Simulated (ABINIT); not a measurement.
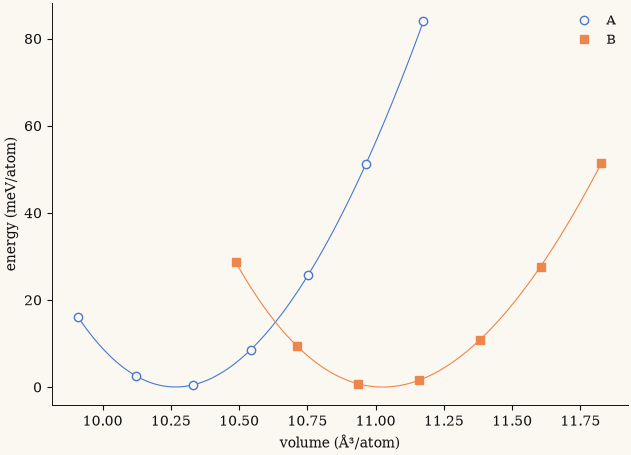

The figure compares two calculations of the energy against volume, each curve from its own zero. The first is for WC, space group Fm-3m (No. 225).

The cell holds 2 atoms.

Calculation (ABINIT 10.8.3): plane-wave DFT, no spin polarisation; energies at scaled volumes of the given cell, shape and fractions fixed, counted from the fit's minimum, third-order Birch-Murnaghan fit. Level: PBEsol.

k mesh 10×10×10; occupations Fermi–Dirac; smearing width 0.05 eV; potentials PseudoDojo NC SR PBEsol v0.4.1 standard; wave cutoff 1116 eV.

In the second, W is replaced by Nb on all its sites, which gives NbC in the same structure.

Q: Which of A and B is the second calculation, and what did the change do?

A: B. The equilibrium volume rises from 10.27 to 11.03 Å³/atom (+7.4 %) and the bulk modulus falls from 389 to 320 GPa (−18 %).

For both, limits of the calculation: pressures at fixed basis lie under the slope of the energies.

V0 and the bulk modulus come from third-order Birch–Murnaghan fits.

Of two timed runs behind this (PBEsol equation of state; inputs of 2 atoms), the shorter took 74 s of wall time and the longer 3.2 min, on 1 to 4 threads or MPI ranks of Arm Neoverse V2 or Intel Xeon Platinum 8488C (Sapphire Rapids). Launch command of the longer: `abinit run.abi > log 2>&1`. The hosts were shared, so the times are rough.
